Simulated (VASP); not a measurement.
Geometry relaxation, with input and output: AgCl (part 2 of 2)

Continued. System: AgCl (Fm-3m, 2 atoms in the cell). Method: Kohn-Sham DFT of a periodic cell, PBE, VASP PAW PBE potentials, recommended, no spin polarisation (VASP 6.6.1); cutoff 600 eV, 8×8×8 k-mesh, Gaussian smearing of 0.03 eV. The structure derives from an entry of the Crystallography Open Database.

Geometry of the input (Å; fractional positions):
```
0.0000  2.7350  2.7350
2.7350  0.0000  2.7350
2.7350  2.7350  0.0000
Ag 0.0000  0.0000  0.0000
Cl 0.5000  0.5000  0.5000
```

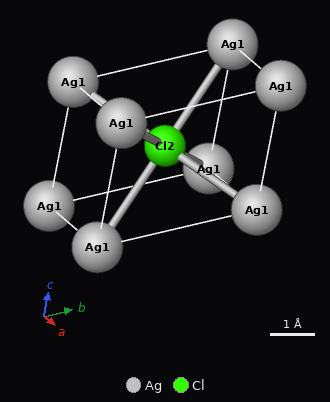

Figure 1. The geometry at step 1 of the log (ball-and-stick view of the cell of the calculation, seen slightly off an axis; atoms are numbered from 1 in the order of the input).

### Parts of OUTCAR, continued
```
 k-point     1 :       0.0000    0.0000    0.0000
  band No.  band energies     occupation
      1     -11.0783      2.00000
      2       1.7419      2.00000
      3       1.7419      2.00000
      4       1.7419      2.00000
      5       1.7854      2.00000
      6       1.7854      2.00000
      7       1.8590      2.00000
      8       1.8590      2.00000
      9       1.8590      2.00000
     10       5.2594      0.00000
     11      15.1926      0.00000
     12      15.1926      0.00000
     13      15.1926      0.00000

 k-point     2 :       0.1250    0.0000    0.0000
  band No.  band energies     occupation
      1     -11.0112      2.00000
      2       0.9819      2.00000
      3       1.0461      2.00000
      4       1.0461      2.00000
      5       1.8020      2.00000
      6       1.8020      2.00000
      7       2.0517      2.00000
      8       2.6740      2.00000
      9       2.6740      2.00000
     10       5.9952      0.00000
     11      13.8130      0.00000
     12      14.8781      0.00000
     13      14.8781      0.00000

 k-point     3 :       0.2500    0.0000    0.0000
  band No.  band energies     occupation
      1     -10.8418      2.00000
      2      -0.1066      2.00000
      3       0.4385      2.00000
      4       0.4385      2.00000
      5       1.9413      2.00000
      6       1.9413      2.00000
      7       2.2172      2.00000
      8       3.4898      2.00000
      9       3.4898      2.00000
     10       7.3382      0.00000
     11      12.1667      0.00000
     12      13.5462      0.00000
     13      13.5462      0.00000

 k-point     4 :       0.3750    0.0000    0.0000
  band No.  band energies     occupation
      1     -10.6603      2.00000
      2      -0.9320      2.00000
      3       0.0522      2.00000
      4       0.0522      2.00000
      5       2.0868      2.00000
      6       2.0868      2.00000
      7       2.3971      2.00000
      8       4.1137      2.00000
      9       4.1137      2.00000
     10       8.2881      0.00000
     11      11.2487      0.00000
     12      12.3865      0.00000
     13      12.3865      0.00000

 k-point     5 :       0.5000    0.0000    0.0000
  band No.  band energies     occupation
      1     -10.5811      2.00000
      2      -1.2364      2.00000
      3      -0.0800      2.00000
      4      -0.0800      2.00000
      5       2.1490      2.00000
      6       2.1490      2.00000
      7       2.4835      2.00000
      8       4.3565      2.00000
      9       4.3565      2.00000
     10       8.4839      0.00000
     11      11.1240      0.00000
     12      11.9491      0.00000
     13      11.9491      0.00000

 [... the levels of 18 k-points are left out ...]

 k-point    24 :      -0.3750    0.2500    0.1250
  band No.  band energies     occupation
      1     -10.5546      2.00000
      2      -0.8001      2.00000
      3      -0.0146      2.00000
      4       0.0400      2.00000
      5       2.0774      2.00000
      6       2.1500      2.00000
      7       2.4159      2.00000
      8       3.3051      2.00000
      9       3.8289      2.00000
     10       9.3995      0.00000
     11       9.9852      0.00000
     12      12.4870      0.00000
     13      12.8874      0.00000

 [... further k-points ...]

------------------------ aborting loop because EDIFF is reached ----------------------------------------

  FORCE on cell =-STRESS in cart. coord.  units (eV):
  Direction    XX          YY          ZZ          XY          YZ          ZX
  --------------------------------------------------------------------------------------
  -------------------------------------------------------------------------------------
  Total        0.9733680      0.9733680      0.9733680     -0.0000000      0.0000000     -0.0000000
  in kB       38.1140999     38.1140999     38.1140999     -0.0000000      0.0000000     -0.0000000
  external PRESSURE =      38.1140999 kB  Pullay stress =       0.0000000 kB

 VOLUME and BASIS-vectors are now :
 -----------------------------------------------------------------------------
  energy-cutoff  :      600.00
  volume of cell :       40.92
      direct lattice vectors                 reciprocal lattice vectors
     0.000000000  2.735000000  2.735000000    -0.182815356  0.182815356  0.182815356
     2.735000000  0.000000000  2.735000000     0.182815356 -0.182815356  0.182815356
     2.735000000  2.735000000  0.000000000     0.182815356  0.182815356 -0.182815356

 POSITION                                       TOTAL-FORCE (eV/Angst)
 -----------------------------------------------------------------------------------
      0.00000      0.00000      0.00000         0.000000      0.000000     -0.000000
      2.73500      2.73500      2.73500         0.000000      0.000000      0.000000
 -----------------------------------------------------------------------------------
    total drift:                                0.000000     -0.000000     -0.000000

  FREE ENERGIE OF THE ION-ELECTRON SYSTEM (eV)
  ---------------------------------------------------
  free  energy   TOTEN  =        -5.3656208932 eV

  energy  without entropy=       -5.3656208932  energy(sigma->0) =       -5.36562089

--------------------------------------- Ionic step        2  -------------------------------------------

 number of electron      18.0000003 magnetization

------------------------ aborting loop because EDIFF is reached ----------------------------------------

  FORCE on cell =-STRESS in cart. coord.  units (eV):
  Direction    XX          YY          ZZ          XY          YZ          ZX
  --------------------------------------------------------------------------------------
  -------------------------------------------------------------------------------------
  Total        0.0486831      0.0486831      0.0486831      0.0000000      0.0000000     -0.0000000
  in kB        1.7780765      1.7780765      1.7780765      0.0000000      0.0000000     -0.0000000
  external PRESSURE =       1.7780765 kB  Pullay stress =       0.0000000 kB

 VOLUME and BASIS-vectors are now :
 -----------------------------------------------------------------------------
  energy-cutoff  :      600.00
  volume of cell :       43.87
      direct lattice vectors                 reciprocal lattice vectors
    -0.000000000  2.799214869  2.799214869    -0.178621515  0.178621515  0.178621515
     2.799214869  0.000000000  2.799214869     0.178621515 -0.178621515  0.178621515
     2.799214869  2.799214869 -0.000000000     0.178621515  0.178621515 -0.178621515

 POSITION                                       TOTAL-FORCE (eV/Angst)
 -----------------------------------------------------------------------------------
      2.79921      2.79921      5.59843         0.000000      0.000000      0.000000
      2.79921      2.79921      2.79921        -0.000000     -0.000000     -0.000000
 -----------------------------------------------------------------------------------
    total drift:                               -0.000000     -0.000000     -0.000000

  FREE ENERGIE OF THE ION-ELECTRON SYSTEM (eV)
  ---------------------------------------------------
  free  energy   TOTEN  =        -5.4000254202 eV

  energy  without entropy=       -5.4000254202  energy(sigma->0) =       -5.40002542

--------------------------------------- Ionic step        3  -------------------------------------------

 number of electron      18.0000003 magnetization

 Free energy of the ion-electron system (eV)
  ---------------------------------------------------
  ext. energy  EPLUGINS =         0.00000000
  ---------------------------------------------------
  free energy    TOTEN  =        -5.40012962 eV

  energy without entropy =       -5.40012962  energy(sigma->0) =       -5.40012962

 E-fermi :   3.5598     XC(G=0):  -9.7962     alpha+bet : -9.4829

 val. band max:        3.4134878322   @ k =   0.5000   0.0000   0.0000
 cond. band min:       4.3331098760   @ k =   0.0000   0.0000   0.0000
 fundamental gap:      0.9196220438
 Fermi energy:         3.5598143548

 k-point     1 :       0.0000    0.0000    0.0000
  band No.  band energies     occupation
      1     -11.5214      2.00000
      2       1.0999      2.00000
      3       1.0999      2.00000
      4       1.0999      2.00000
      5       1.1393      2.00000
      6       1.1393      2.00000
      7       1.2237      2.00000
      8       1.2237      2.00000
      9       1.2237      2.00000
     10       4.3331      0.00000
     11      14.2818      0.00000
     12      14.2818      0.00000
     13      14.2818      0.00000

 k-point     2 :       0.1250    0.0000    0.0000
  band No.  band energies     occupation
      1     -11.4667      2.00000
      2       0.4314      2.00000
      3       0.4844      2.00000
      4       0.4844      2.00000
      5       1.1502      2.00000
      6       1.1502      2.00000
      7       1.3708      2.00000
      8       1.9411      2.00000
      9       1.9411      2.00000
     10       5.0251      0.00000
     11      12.9183      0.00000
     12      13.9279      0.00000
     13      13.9279      0.00000

 k-point     3 :       0.2500    0.0000    0.0000
  band No.  band energies     occupation
      1     -11.3295      2.00000
      2      -0.5503      2.00000
      3      -0.0636      2.00000
      4      -0.0636      2.00000
      5       1.2660      2.00000
      6       1.2660      2.00000
      7       1.5107      2.00000
      8       2.6610      2.00000
      9       2.6610      2.00000
     10       6.3186      0.00000
     11      11.2361      0.00000
     12      12.6198      0.00000
     13      12.6198      0.00000

 k-point     4 :       0.3750    0.0000    0.0000
  band No.  band energies     occupation
      1     -11.1843      2.00000
      2      -1.2892      2.00000
      3      -0.4132      2.00000
      4      -0.4132      2.00000
      5       1.3861      2.00000
      6       1.3861      2.00000
      7       1.6629      2.00000
      8       3.2045      2.00000
      9       3.2045      2.00000
     10       7.3844      0.00000
     11      10.1087      0.00000
     12      11.5438      0.00000
     13      11.5438      0.00000

 k-point     5 :       0.5000    0.0000    0.0000
  band No.  band energies     occupation
      1     -11.1216      2.00000
      2      -1.5598      2.00000
      3      -0.5331      2.00000
      4      -0.5331      2.00000
      5       1.4372      2.00000
      6       1.4372      2.00000
      7       1.7349      2.00000
      8       3.4135      2.00000
      9       3.4135      2.00000
     10       7.7443      0.00000
     11       9.7738      0.00000
     12      11.1445      0.00000
     13      11.1445      0.00000

 [... the levels of 18 k-points are left out ...]

 k-point    24 :      -0.3750    0.2500    0.1250
  band No.  band energies     occupation
      1     -11.0975      2.00000
      2      -1.1600      2.00000
      3      -0.4594      2.00000
      4      -0.4225      2.00000
      5       1.3767      2.00000
      6       1.4399      2.00000
      7       1.6768      2.00000
      8       2.4749      2.00000
      9       2.9619      2.00000
     10       8.3296      0.00000
     11       9.1355      0.00000
     12      11.4915      0.00000
     13      11.9506      0.00000

 [... further k-points ...]

------------------------ aborting loop because EDIFF is reached ----------------------------------------

  FORCE on cell =-STRESS in cart. coord.  units (eV):
  Direction    XX          YY          ZZ          XY          YZ          ZX
  --------------------------------------------------------------------------------------
  -------------------------------------------------------------------------------------
  Total       -0.0015798     -0.0015798     -0.0015798      0.0000000      0.0000000      0.0000000
  in kB       -0.0574522     -0.0574522     -0.0574522      0.0000000      0.0000000      0.0000000
  external PRESSURE =      -0.0574522 kB  Pullay stress =       0.0000000 kB

 VOLUME and BASIS-vectors are now :
 -----------------------------------------------------------------------------
  energy-cutoff  :      600.00
  volume of cell :       44.06
      direct lattice vectors                 reciprocal lattice vectors
    -0.000000000  2.803218911  2.803218911    -0.178366377  0.178366377  0.178366377
     2.803218911  0.000000000  2.803218911     0.178366377 -0.178366377  0.178366377
     2.803218911  2.803218911 -0.000000000     0.178366377  0.178366377 -0.178366377

 POSITION                                       TOTAL-FORCE (eV/Angst)
 -----------------------------------------------------------------------------------
      0.00000      0.00000     -0.00000        -0.000000     -0.000000     -0.000000
      2.80322      2.80322      2.80322         0.000000      0.000000      0.000000
 -----------------------------------------------------------------------------------
    total drift:                                0.000000     -0.000000     -0.000000

  FREE ENERGIE OF THE ION-ELECTRON SYSTEM (eV)
  ---------------------------------------------------
  free  energy   TOTEN  =        -5.4001296199 eV

  energy  without entropy=       -5.4001296199  energy(sigma->0) =       -5.40012962

 reached required accuracy - stopping structural energy minimisation
```

### CONTCAR
```
AgCl
   1.00000000000000
    -0.0000000000000000    2.8032189111644561    2.8032189111644561
     2.8032189111644561    0.0000000000000000    2.8032189111644561
     2.8032189111644561    2.8032189111644561   -0.0000000000000000
  Ag              Cl
     1     1
Direct
     0.0000000000000000    0.0000000000000000    0.0000000000000000
     0.5000000000000000    0.5000000000000000    0.5000000000000000

  0.00000000E+00  0.00000000E+00  0.00000000E+00
  0.00000000E+00  0.00000000E+00  0.00000000E+00
```

### Trajectory as extended XYZ (Å, eV, eV/Å), 3 frames, from step=0 to step=2
```
2
Lattice="0.0000 2.7350 2.7350 2.7350 0.0000 2.7350 2.7350 2.7350 0.0000" Properties=species:S:1:pos:R:3:forces:R:3 step=0 energy=-5.36562
Ag    0.0000    0.0000    0.0000    0.0000   0.0000   0.0000
Cl    2.7350    2.7350    2.7350    0.0000   0.0000   0.0000
2
Lattice="-0.0000 2.7992 2.7992 2.7992 0.0000 2.7992 2.7992 2.7992 -0.0000" Properties=species:S:1:pos:R:3:forces:R:3 step=1 energy=-5.40003
Ag    2.7992    2.7992    5.5984    0.0000   0.0000   0.0000
Cl    2.7992    2.7992    2.7992    0.0000   0.0000   0.0000
2
Lattice="-0.0000 2.8032 2.8032 2.8032 0.0000 2.8032 2.8032 2.8032 -0.0000" Properties=species:S:1:pos:R:3:forces:R:3 step=2 energy=-5.40013
Ag    0.0000    0.0000    0.0000    0.0000   0.0000   0.0000
Cl    2.8032    2.8032    2.8032    0.0000   0.0000   0.0000
```

### Key numbers

| quantity | value |
| --- | --- |
| outcome | converged |
| space group (tolerance 0.01 Å) | Fm-3m (225) |
| electrons treated | 18 |
| free energy | −5.4001 eV |
| Fermi energy | 3.560 eV |
| gap on the k-point mesh | 0.92 eV |
| pressure | −0.01 GPa |
| final volume | 44.06 Å³ |
| largest force (length of the vector) at the end | under 0.001 eV/Å |
| final cell | a = 3.964 Å, b = 3.964 Å, c = 3.964 Å, α = 60.00°, β = 60.00°, γ = 60.00° |
| hardware | 1 thread of Intel Xeon (Sapphire Rapids), 64 GiB of memory available, shared host |
| wall time | 32 s |
| peak memory | 0.19 GiB |

The volume changed by more than 5 % on the plane waves of the start, so the result carries a basis error; a second relaxation from the end is advised.
